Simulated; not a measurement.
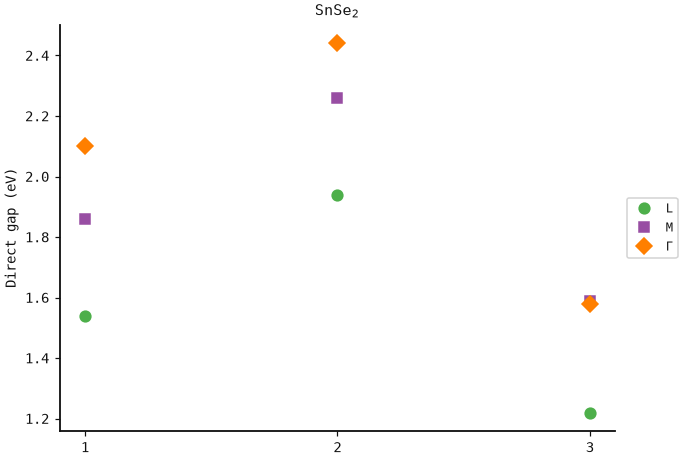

Direct gap at each named k point, by several methods on one cell of CdI2-type SnSe₂, space group P-3m1 (No. 164), 3 atoms in the cell, relaxed with r2SCAN+rVV10, then under −5.75 % biaxial xy strain; a = 3.605 Å, c = 6.227 Å (hexagonal axes). All runs are without spin-orbit coupling and carry no moments. Points keep the names that they have in the unstrained cell. The names follow the standardised cell of this lattice; in reduced coordinates of the cell that was run, L is (0.5, 0, 0.5) and M is (0.5, 0, 0). The cell is at 11 GPa in PBE. The smallest gap is indirect or lies off these points.

Question: Which column is which method? They are r2SCAN, HSE06 and PBE.

Answer: 1 is r2SCAN; 2 is HSE06; 3 is PBE.

| method | program | L (eV) | M (eV) | Γ (eV) |
| --- | --- | --- | --- | --- |
| PBE | unnamed code | 1.22 | 1.59 | 1.58 |
| r2SCAN | unnamed code | 1.54 | 1.86 | 2.10 |
| HSE06 | unnamed code | 1.94 | 2.26 | 2.44 |

Question: Does HSE06 open these direct gaps by one amount over PBE?

Answer: The shifts are +0.72 eV at L, +0.67 eV at M and +0.86 eV at Γ, and at points that aren't plotted +0.92 eV (A), +0.84 eV (K) and +0.87 eV (H): over the named points that both runs hold, a spread of 0.25 eV on a mean of 0.81 eV, so one shift describes them only roughly.

Settings. PBE: built-in PAW set, 12×12×4 k mesh, 420 eV cutoff, Fermi-Dirac smearing of 0.02 eV. r2SCAN: built-in PAW set, 12×12×4 k mesh, 500 eV cutoff, fixed occupations. HSE06: built-in PAW set, 6×6×4 k mesh, 420 eV cutoff, fixed occupations.

Spin-orbit coupling is left out, which matters for Sn and Se. LDA, GGA and most meta-GGA functionals understate gaps. r2SCAN and HSE06: the PAW data sets were made with another functional. HSE06: the k mesh is thin for exact exchange. Over all k points computed the smallest gap is 0.20 eV in PBE, 0.51 eV in r2SCAN and 0.84 eV in HSE06. The names follow the standardised cell of this lattice; in reduced coordinates of the cell that was run, A is (0, 0, 0.5), K is (0.333, 0.333, 0) and H is (0.333, 0.333, 0.5).

Wall times with 3 atoms in the input: PBE single point, 6.3 s; r2SCAN single point, 12 s; HSE06 single point, 3.6 min. They ran on 4 threads of Intel Xeon at 2.5 GHz (Skylake/Cascade Lake). Launch command: `dft run input.yaml --threads 4 --pin off --max-ram 4608MiB --backend cpu --events-out ev --progress --plain --runs-dir out`. Each time covers all that its run computed. The hosts were shared, and the program was a development build.
